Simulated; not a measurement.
The coordinates of a crystal:

```cif
data_structure
_symmetry_space_group_name_H-M 'P 1'
_symmetry_Int_Tables_number 1
_cell_length_a 3.3383
_cell_length_b 3.3383
_cell_length_c 5.0131
_cell_angle_alpha 90.000
_cell_angle_beta 90.000
_cell_angle_gamma 90.000
_cell_volume 55.87
loop_
_atom_site_label
_atom_site_type_symbol
_atom_site_fract_x
_atom_site_fract_y
_atom_site_fract_z
_atom_site_occupancy
Hf1 Hf 0.00000 0.00000 0.00000 1
N1 N 0.00000 0.50000 0.25000 1
Hf2 Hf 0.50000 0.50000 0.50000 1
N2 N 0.50000 0.00000 0.75000 1
```

Say what kind of structure these coordinates give.

Answer. The stoichiometry is HfN. Its lattice is body-centred tetragonal, its space group I-4m2 (No. 119). It has 4 atoms to the cell (2 Hf, 2 N). Around each Hf lie four N in a tetrahedral arrangement at 2.09 Å. The N atoms are each bonded to four Hf in a tetrahedral arrangement at 2.09 Å. Some metal-metal contacts may not be counted. The bonds build a three-dimensional framework.

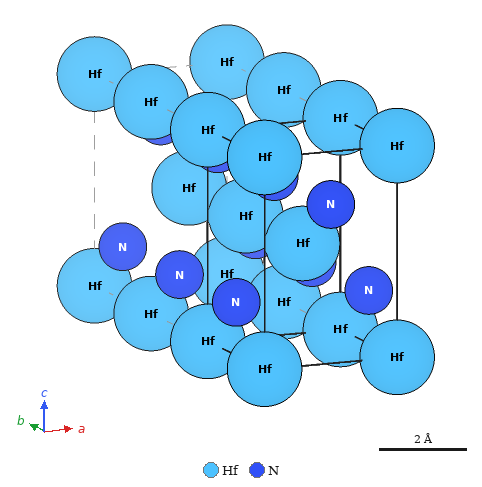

Drawn in the spheres-only manner and seen slightly off an axis. The structure is repeated 1×3×1 times; solid lines mark one conventional unit cell.

The initial geometry was a structure listed in the Materials Project. The cell was then strained or its atoms displaced on purpose. It went into a calculation with the program.

At this level of theory the cell isn't at rest (compressed, at 7 GPa), so its distances can differ from those at equilibrium, the more so the softer the solid.

The PBEsol single point behind this (2 atoms in its input) took 21 s (wall time) on 2 threads of Intel Xeon Platinum 8259CL (Skylake/Cascade Lake), with a peak memory of 0.79 GiB. Launch command: `dft run input.yaml --threads 2 --pin off --max-ram 5120MiB --backend cpu --events-out ev --progress --plain --runs-dir out`. The host was shared with other jobs. The program was a development build.
